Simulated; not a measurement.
## Field-gradient calculation, with input and output: SnO2 (part 2 of 2)

Continued. System: SnO2 (I4/m, 12 atoms in the cell). Method: DFT, LDA, plane waves, PAW, no spin polarisation; cutoff 420 eV, 8×8×8 k-mesh, Fermi–Dirac smearing of 0.02 eV. The structure derives from a Materials Project entry.

Geometry of the input (Å; fractional positions):
```
-5.3733  5.3733  1.6162
5.3733  -5.3733  1.6162
5.3733  5.3733  -1.6162
Sn 0.6489  0.1689  0.8179
Sn 0.1689  0.3511  0.5200
Sn 0.8311  0.6489  0.4800
Sn 0.3511  0.8311  0.1821
O  0.8390  0.4570  0.2960
O  0.4570  0.1610  0.6181
O  0.5430  0.8390  0.3819
O  0.1610  0.5430  0.7040
O  0.1549  0.7944  0.9493
O  0.7944  0.8451  0.6395
O  0.8451  0.2056  0.0507
O  0.2056  0.1549  0.3605
```

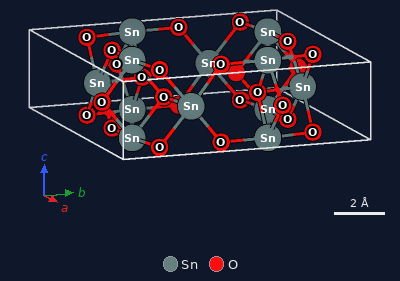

*The input geometry (ball-and-stick view of the cell 2 times as large as that of the calculation, set on its symmetry axes, seen slightly off an axis).*

What the program printed, continued:
```
--- PAW observables at the nuclei: V_zz in 10²¹ V/m², potentials from the cell's mean, atoms counted from 1 ---
  atom   1  Sn V_zz =    +6.873960   η = 0.4069   by run symmetry: allowed   C_q = -21.9399 MHz
            electrostatic potential = -8169.294620 V   contact ρ = none
  atom   2  Sn V_zz =    +6.873960   η = 0.4069   by run symmetry: allowed   C_q = -21.9399 MHz
            electrostatic potential = -8169.294620 V   contact ρ = none
  atom   3  Sn V_zz =    +6.873960   η = 0.4069   by run symmetry: allowed   C_q = -21.9399 MHz
            electrostatic potential = -8169.294620 V   contact ρ = none
  atom   4  Sn V_zz =    +6.873960   η = 0.4069   by run symmetry: allowed   C_q = -21.9399 MHz
            electrostatic potential = -8169.294620 V   contact ρ = none
  atom   5  O  V_zz =   -11.509330   η = 0.1403   by run symmetry: allowed   C_q = +7.1188 MHz
            electrostatic potential = -621.821462 V   contact ρ = none
  atom   6  O  V_zz =   -11.509330   η = 0.1403   by run symmetry: allowed   C_q = +7.1188 MHz
            electrostatic potential = -621.821462 V   contact ρ = none
  atom   7  O  V_zz =   -11.509330   η = 0.1403   by run symmetry: allowed   C_q = +7.1188 MHz
            electrostatic potential = -621.821462 V   contact ρ = none
  atom   8  O  V_zz =   -11.509330   η = 0.1403   by run symmetry: allowed   C_q = +7.1188 MHz
            electrostatic potential = -621.821462 V   contact ρ = none
  atom   9  O  V_zz =    -6.365172   η = 0.0685   by run symmetry: allowed   C_q = +3.9370 MHz
            electrostatic potential = -622.174869 V   contact ρ = none
  atom  10  O  V_zz =    -6.365172   η = 0.0685   by run symmetry: allowed   C_q = +3.9370 MHz
            electrostatic potential = -622.174869 V   contact ρ = none
  atom  11  O  V_zz =    -6.365172   η = 0.0685   by run symmetry: allowed   C_q = +3.9370 MHz
            electrostatic potential = -622.174869 V   contact ρ = none
  atom  12  O  V_zz =    -6.365172   η = 0.0685   by run symmetry: allowed   C_q = +3.9370 MHz
            electrostatic potential = -622.174869 V   contact ρ = none
--- Band table (eV; the first three rows and the last of 78) ---
  k-point 0: bands = ["-15.5824", "-15.5824", "-15.4128", "-15.0404", "-14.9273", "-14.8914", "-14.8873", "-14.8873", "-14.8802", "-14.8802", "-14.8458", "-14.8324", "-14.7794", "-14.7601", "-14.7119", "-14.7119", "-14.7000", "-14.7000", "-14.6509", "-14.6387", "-13.1732", "-12.3784", "-11.9370", "-11.9370", "-11.5985", "-10.7097", "-10.2747", "-10.2747", "-1.6096", "-1.2056", "-1.2056", "0.5581", "1.2885", "1.9511", "1.9511", "2.1703", "2.1947", "2.1947", "2.2079", "2.8999", "3.2366", "3.4820", "3.6271", "3.8857", "3.8857", "4.0183", "4.0864", "4.0864", "4.1731", "4.5230", "4.5230", "4.6307", "6.3695", "9.2525", "9.2525", "9.6373", "11.2206", "11.2206", "11.7220", "11.8075", "13.7450", "14.8837", "15.1549", "15.1549"]
  k-point 1: bands = ["-15.5941", "-15.5828", "-15.3904", "-15.0477", "-14.9271", "-14.8985", "-14.8873", "-14.8873", "-14.8798", "-14.8757", "-14.8453", "-14.8329", "-14.7800", "-14.7637", "-14.7121", "-14.7117", "-14.7000", "-14.6996", "-14.6504", "-14.6392", "-13.1569", "-12.4257", "-11.9275", "-11.9097", "-11.5779", "-10.7802", "-10.2680", "-10.2317", "-1.7667", "-1.2227", "-1.0007", "0.5773", "1.2712", "1.8928", "1.9509", "2.0214", "2.2282", "2.2540", "2.3055", "2.9387", "3.2056", "3.4696", "3.6173", "3.8801", "3.8854", "4.0180", "4.0313", "4.0961", "4.1700", "4.4841", "4.5204", "4.6529", "6.4891", "9.0787", "9.2805", "9.7425", "11.2098", "11.2353", "11.7230", "11.7987", "13.7286", "14.7822", "15.1409", "15.2038"]
  k-point 2: bands = ["-15.6156", "-15.5837", "-15.3383", "-15.0710", "-14.9265", "-14.9092", "-14.8876", "-14.8873", "-14.8788", "-14.8709", "-14.8439", "-14.8342", "-14.7814", "-14.7715", "-14.7124", "-14.7113", "-14.6999", "-14.6987", "-14.6490", "-14.6404", "-13.1104", "-12.5353", "-11.9127", "-11.8352", "-11.5318", "-10.9296", "-10.2512", "-10.1576", "-1.9715", "-1.2627", "-0.6646", "0.6233", "1.2268", "1.7784", "1.8107", "1.9506", "2.2974", "2.3980", "2.4095", "2.9981", "3.1192", "3.4302", "3.6151", "3.8583", "3.8702", "3.8851", "4.0606", "4.1221", "4.1607", "4.4106", "4.5182", "4.6800", "6.7914", "8.7468", "9.3479", "9.8804", "11.1882", "11.2832", "11.6945", "11.7885", "13.7019", "14.6327", "15.1182", "15.2028"]
  k-point 77: bands = ["-15.7268", "-15.3918", "-15.2479", "-15.2479", "-14.9176", "-14.9176", "-14.8988", "-14.8904", "-14.8753", "-14.8649", "-14.8389", "-14.8389", "-14.7826", "-14.7826", "-14.7258", "-14.7182", "-14.6990", "-14.6836", "-14.6448", "-14.6448", "-12.6564", "-12.6564", "-12.6492", "-11.4178", "-11.2315", "-11.2315", "-10.3986", "-9.9691", "-2.4912", "-0.4983", "-0.4983", "0.1465", "1.5353", "1.6174", "1.6174", "2.1982", "2.3853", "2.6716", "2.6716", "2.7763", "2.8353", "3.4453", "3.4453", "3.5361", "3.8638", "3.8682", "4.1066", "4.1066", "4.1305", "4.1305", "4.5269", "4.7225", "8.3355", "8.3355", "8.4450", "10.0970", "11.3315", "11.4405", "11.5765", "11.5765", "13.8967", "14.2290", "15.0780", "15.0780"]
--- Löwdin populations: 12 sites ---
  site symbol       q [e]
     0     Sn     12.3621
     1     Sn     12.3621
     2     Sn     12.3621
     3     Sn     12.3621
     4      O      6.7611
     5      O      6.7611
     6      O      6.7611
     7      O      6.7611
     8      O      6.7370
     9      O      6.7370
    10      O      6.7370
    11      O      6.7370
  spilling = 0.005376 (of n_electrons = 104.000000)
```

File populations.tsv:
```
# site	symbol	l	j	q
# orbitals = lowdin
# n_electrons = 104.000000
# spilling = 0.005376
0	Sn	0_5S	-	0.939052
0	Sn	1_5P	-	1.428889
0	Sn	2_4D	-	9.994158
1	Sn	0_5S	-	0.939052
1	Sn	1_5P	-	1.428889
1	Sn	2_4D	-	9.994158
2	Sn	0_5S	-	0.939052
2	Sn	1_5P	-	1.428889
2	Sn	2_4D	-	9.994158
3	Sn	0_5S	-	0.939052
3	Sn	1_5P	-	1.428889
3	Sn	2_4D	-	9.994158
4	O	0_2S	-	1.726895
4	O	1_2P	-	5.034224
5	O	0_2S	-	1.726895
5	O	1_2P	-	5.034224
6	O	0_2S	-	1.726895
6	O	1_2P	-	5.034224
7	O	0_2S	-	1.726895
7	O	1_2P	-	5.034224
8	O	0_2S	-	1.767819
8	O	1_2P	-	4.969194
9	O	0_2S	-	1.767819
9	O	1_2P	-	4.969194
10	O	0_2S	-	1.767819
10	O	1_2P	-	4.969194
11	O	0_2S	-	1.767819
11	O	1_2P	-	4.969194
```

File rho_z.tsv:
```
# z_ang	rho[e/angstrom^3]
# format = dft-planar-average/11
# lattice	-5.373310000	5.373310000	1.616233000
# lattice	5.373310000	-5.373310000	1.616233000
# lattice	5.373310000	5.373310000	-1.616233000
# sites	12
# site	50	1.815453383	6.973734264	0.000000000
# site	50	3.772885736	1.815453383	0.000000000
# site	50	1.600424264	3.557856617	1.616233000
# site	50	3.557856617	-1.600424264	1.616233000
# site	8	-0.461680169	3.642625955	1.616233000
# site	8	1.730684045	4.911629831	0.000000000
# site	8	3.642625955	0.461680169	1.616233000
# site	8	5.834990169	1.730684045	0.000000000
# site	8	8.537098808	1.664957717	0.000000000
# site	8	3.708352283	3.163788808	1.616233000
# site	8	-3.163788808	3.708352283	1.616233000
# site	8	1.664957717	2.209521192	0.000000000
0.000000	3.483962e-1
0.143870	3.550817e-1
0.287740	3.661657e-1
0.431610	3.639618e-1
0.575480	3.425683e-1
0.719350	3.176136e-1
0.863221	3.188771e-1
1.007091	3.687683e-1
1.150961	4.566744e-1
1.294831	5.394675e-1
1.438701	5.718411e-1
1.582571	5.405798e-1
1.726441	4.775062e-1
1.870311	4.335717e-1
2.014181	4.344368e-1
2.158051	4.719494e-1
2.301922	5.329727e-1
2.445792	6.087151e-1
2.589662	6.786758e-1
2.733532	7.204252e-1
2.877402	7.304781e-1
3.021272	7.157555e-1
3.165142	6.922933e-1
3.309012	6.967274e-1
3.452882	7.614506e-1
3.596752	8.752933e-1
3.740622	9.836196e-1
3.884493	1.027695e0
4.028363	9.836196e-1
4.172233	8.752933e-1
4.316103	7.614506e-1
4.459973	6.967274e-1
4.603843	6.922933e-1
4.747713	7.157555e-1
4.891583	7.304781e-1
5.035453	7.204252e-1
5.179323	6.786758e-1
5.323194	6.087151e-1
5.467064	5.329727e-1
5.610934	4.719494e-1
5.754804	4.344368e-1
5.898674	4.335717e-1
6.042544	4.775062e-1
6.186414	5.405798e-1
6.330284	5.718411e-1
6.474154	5.394675e-1
6.618024	4.566744e-1
6.761894	3.687683e-1
6.905765	3.188771e-1
7.049635	3.176136e-1
7.193505	3.425683e-1
7.337375	3.639618e-1
7.481245	3.661657e-1
7.625115	3.550817e-1
```

File v_z.tsv:
```
# z_ang	v_es[eV]	v_tot[eV]
# format = dft-planar-average/11
# xc	lda
# density_cutoff_ev	1680
# datasets	Sn=:simpson_from_first_knot:soft	O=:simpson_from_first_knot:soft
# lattice	-5.373310000	5.373310000	1.616233000
# lattice	5.373310000	-5.373310000	1.616233000
# lattice	5.373310000	5.373310000	-1.616233000
# sites	12
# site	50	1.815453383	6.973734264	0.000000000
# site	50	3.772885736	1.815453383	0.000000000
# site	50	1.600424264	3.557856617	1.616233000
# site	50	3.557856617	-1.600424264	1.616233000
# site	8	-0.461680169	3.642625955	1.616233000
# site	8	1.730684045	4.911629831	0.000000000
# site	8	3.642625955	0.461680169	1.616233000
# site	8	5.834990169	1.730684045	0.000000000
# site	8	8.537098808	1.664957717	0.000000000
# site	8	3.708352283	3.163788808	1.616233000
# site	8	-3.163788808	3.708352283	1.616233000
# site	8	1.664957717	2.209521192	0.000000000
0.000000	8.378235e0	7.332272e-1
0.143870	8.384716e0	7.673393e-1
0.287740	8.304163e0	7.505705e-1
0.431610	7.900730e0	4.124358e-1
0.575480	7.468788e0	4.571050e-3
0.719350	7.379784e0	-1.418963e-1
0.863221	7.726772e0	4.460284e-2
1.007091	8.479334e0	5.390224e-1
1.150961	9.184975e0	9.214175e-1
1.294831	9.529883e0	9.311149e-1
1.438701	9.554406e0	6.570072e-1
1.582571	9.129512e0	-1.751798e-2
1.726441	8.128856e0	-1.239965e0
1.870311	6.947452e0	-2.654162e0
2.014181	6.006867e0	-3.876625e0
2.158051	5.253885e0	-4.989572e0
2.301922	4.481551e0	-6.189029e0
2.445792	3.634244e0	-7.466702e0
2.589662	2.790510e0	-8.663016e0
2.733532	1.953747e0	-9.732672e0
2.877402	1.367155e0	-1.045044e1
3.021272	1.107927e0	-1.080091e1
3.165142	1.171987e0	-1.084609e1
3.309012	1.903735e0	-1.026934e1
3.452882	3.239895e0	-9.132092e0
3.596752	4.620645e0	-7.963545e0
3.740622	5.499951e0	-7.255590e0
3.884493	5.765542e0	-7.056565e0
4.028363	5.499951e0	-7.255590e0
4.172233	4.620645e0	-7.963545e0
4.316103	3.239895e0	-9.132092e0
4.459973	1.903735e0	-1.026934e1
4.603843	1.171987e0	-1.084609e1
4.747713	1.107927e0	-1.080091e1
4.891583	1.367155e0	-1.045044e1
5.035453	1.953747e0	-9.732672e0
5.179323	2.790510e0	-8.663016e0
5.323194	3.634244e0	-7.466702e0
5.467064	4.481551e0	-6.189029e0
5.610934	5.253885e0	-4.989572e0
5.754804	6.006867e0	-3.876625e0
5.898674	6.947452e0	-2.654162e0
6.042544	8.128856e0	-1.239965e0
6.186414	9.129512e0	-1.751798e-2
6.330284	9.554406e0	6.570072e-1
6.474154	9.529883e0	9.311149e-1
6.618024	9.184975e0	9.214175e-1
6.761894	8.479334e0	5.390224e-1
6.905765	7.726772e0	4.460284e-2
7.049635	7.379784e0	-1.418963e-1
7.193505	7.468788e0	4.571050e-3
7.337375	7.900730e0	4.124358e-1
7.481245	8.304163e0	7.505705e-1
7.625115	8.384716e0	7.673393e-1
```

Results in brief:

| quantity | value |
| --- | --- |
| outcome | converged |
| space group (tolerance 0.01 Å) | I4/m (87) |
| electrons treated | 104 |
| free energy | −27959.0955 eV |
| Fermi energy | 5.585 eV |
| gap on the k-point mesh | 1.65 eV |
| pressure | −8.31 GPa |
| field gradient V_zz (10²¹ V/m²) | Sn 6.87, Sn 6.87, Sn 6.87, Sn 6.87, O −11.51, O −11.51, O −11.51, O −11.51 (the first 8 of 12 sites) |
| largest force (length of the vector), held atoms and coordinates included | 0.863 eV/Å |
| hardware | 1 thread of AMD EPYC (Zen 4), 64 GiB of memory available, shared host |
| wall time | 39 s |
| peak memory | 0.85 GiB |

Notes:

Settings noted for this run: hamiltonian.xc = "lda". The program warns: the field gradients leave out spin–orbit coupling; the PAW datasets were made with another functional. The cell is under a tension of 8.3 GPa at this level, so it is not at its volume of zero pressure.
